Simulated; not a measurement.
Start from this file.

```cif
data_structure
_symmetry_space_group_name_H-M 'P 1'
_symmetry_Int_Tables_number 1
_cell_length_a 3.1849
_cell_length_b 3.1849
_cell_length_c 19.4694
_cell_angle_alpha 90.000
_cell_angle_beta 90.000
_cell_angle_gamma 120.000
_cell_volume 171.03
loop_
_atom_site_label
_atom_site_type_symbol
_atom_site_fract_x
_atom_site_fract_y
_atom_site_fract_z
_atom_site_occupancy
W1 W 0.66667 0.33333 0.33267 1
S1 S 0.33333 0.66667 0.25255 1
S2 S 0.66667 0.33333 0.07941 1
W2 W 0.33333 0.66667 0.66600 1
S3 S 0.00000 0.00000 0.58589 1
S4 S 0.33333 0.66667 0.41275 1
W3 W 0.00000 0.00000 0.99933 1
S5 S 0.66667 0.33333 0.91922 1
S6 S 0.00000 0.00000 0.74608 1
```

**What does this file describe?**

Formula: WS₂. The lattice is rhombohedral (trigonal R) and the space group R3m (No. 160). The cell comprises 3 formula units: 3 W, 6 S. Each W atom is coordinated by six S in a trigonal prismatic arrangement at 2.41 Å. S sits among three W in a trigonal pyramidal arrangement at 2.41 Å. Not all metal-metal contacts are counted. The bonds build WS2 layers parallel to (001).

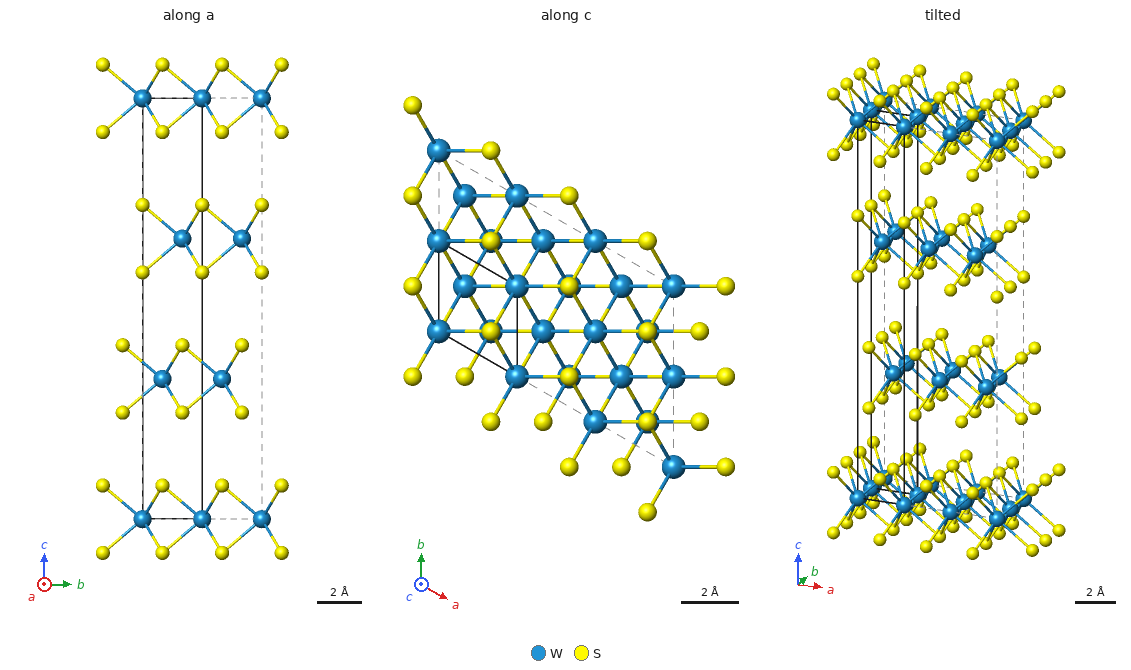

The figure gives a ball-and-stick picture of the atoms, viewed along the a axis, along the c axis and slightly off an axis. The solid frame is a single conventional unit cell within a 3×2×1 block. A few atoms beyond the faces are included. Colours: tungsten blue, sulfur yellow.

The structure comes from a structure listed in the Materials Project. Earlier steps of the study may have refined or changed the cell and positions. It was run through an electronic-structure code as a DFT input.

A run of the PBE single point behind this (3 atoms in its input) took 1.5 s on 4 threads of Arm Neoverse N1, with a peak memory of 0.35 GiB. The command was `dft run input.yaml --threads 4 --pin off --max-ram 8192MiB --backend cpu --events-out ev --progress --plain --runs-dir out`. The host was shared, and the program was a development build.
